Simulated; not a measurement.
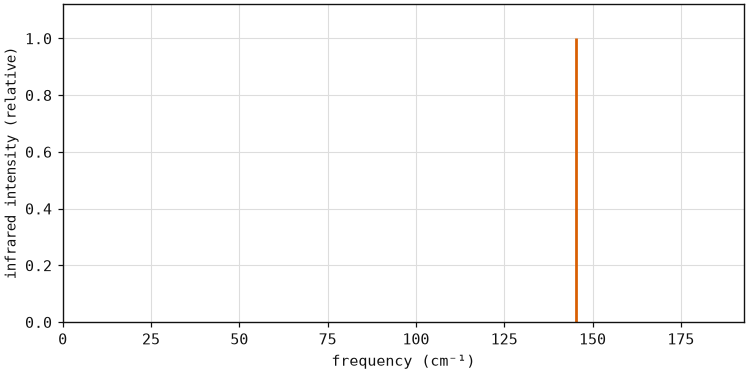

Plotted: infrared spectrum of the zone-centre phonons for Rb₂S, space group Fm-3m (No. 225). The spectrum is scaled to its strongest line. These are zero-field (TO) frequencies; inactive modes don't show.

Starting cell:
```cif
data_structure
_symmetry_space_group_name_H-M 'P 1'
_symmetry_Int_Tables_number 1
_cell_length_a 5.4258
_cell_length_b 5.4258
_cell_length_c 5.4258
_cell_angle_alpha 60.000
_cell_angle_beta 60.000
_cell_angle_gamma 60.000
_cell_volume 112.95
loop_
_atom_site_label
_atom_site_type_symbol
_atom_site_fract_x
_atom_site_fract_y
_atom_site_fract_z
_atom_site_occupancy
Rb1 Rb 0.25000 0.25000 0.25000 1
Rb2 Rb 0.75000 0.75000 0.75000 1
S1 S 0.00000 0.00000 0.00000 1
```

Computed with an electronic-structure code: perturbation theory at the zone centre of a relaxed insulator, optical modes (intensities summed over a level), dielectric tensors and Born charges, a negative frequency is imaginary, spin-unpolarised plane waves. Level: PBEsol.

```csv
setting,value
periodic directions,3
potentials,PAW
wave cutoff,420 eV
k mesh,6×6×6
```

**Which are the strongest infrared lines?**

The strongest infrared line is at 145.4 cm⁻¹, the only infrared-active level.

The computed values:

```
frequency (cm⁻¹)  degeneracy  infrared ((debye/Å)²/amu)
            82.1           3                          0
           145.4           3                       10.2
```

Cost: the PBEsol phonon run behind this took 44 s of wall time on 2 threads of Intel Xeon Platinum 8259CL (Skylake/Cascade Lake). Command: `dft run input.yaml --threads 2 --pin off --max-ram 2211MiB --backend cpu --events-out ev --progress --plain --runs-dir out`. The host was shared, and the program was a development build.
